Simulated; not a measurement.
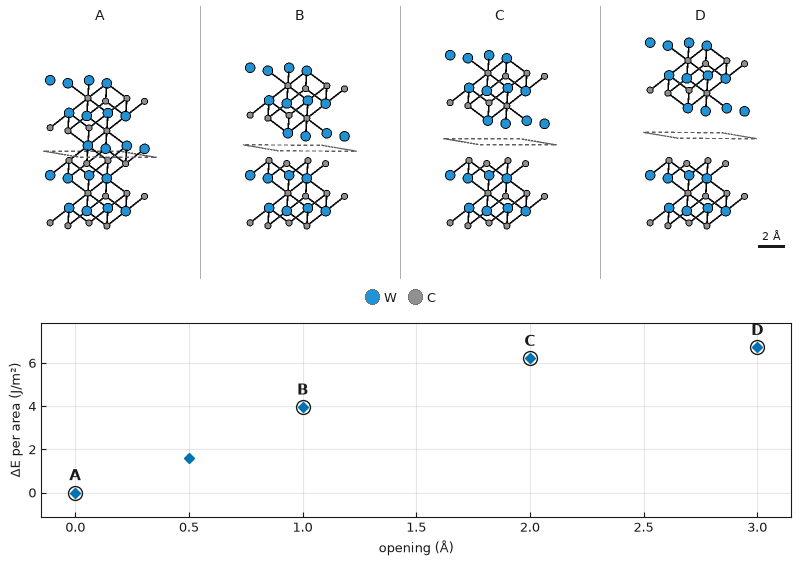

Energy scan for a crystal of WC (Fm-3m), in which the crystal is pulled apart rigidly along the normal of the (1 1 1) plane of the conventional cell, at a cut between a plane of C below and one of W above, 1.27 Å apart. One cut stands in each cell, which starts 15.2 Å high; nothing is relaxed, and the dashed outline marks the cut. The lettered frames are marked on the plot. Style: ball-and-stick. Shown: the layers on both sides of the cut, from the side, nearly along the cut plane.

Computed with DFT PBE, scalar-relativistic, plane waves, PAW. (plane-wave cutoff 420 eV; k-point mesh 22 × 22 × 4; occupations gaussian; smearing width 0.15 eV; no spin polarisation). Energies (free energies at the smearing named) are counted from the relaxed crystal.

Q: Read off the main features of the energy profile.

A: At the widest opening, 3.00 Å, the energy has risen by 6.72 J/m², and it is still rising, so the work of separation is somewhat larger. The steepest rise lies between 0.50 Å and 1.00 Å, with a mean traction of about 47 GPa.

Run times: 5 of the runs behind this (PBE single point; inputs of 12 atoms) took 57 s to 1.7 min of wall time each (median 87 s), on 2 threads of Arm Neoverse V1. The hosts were shared with other jobs. The program was a development build.
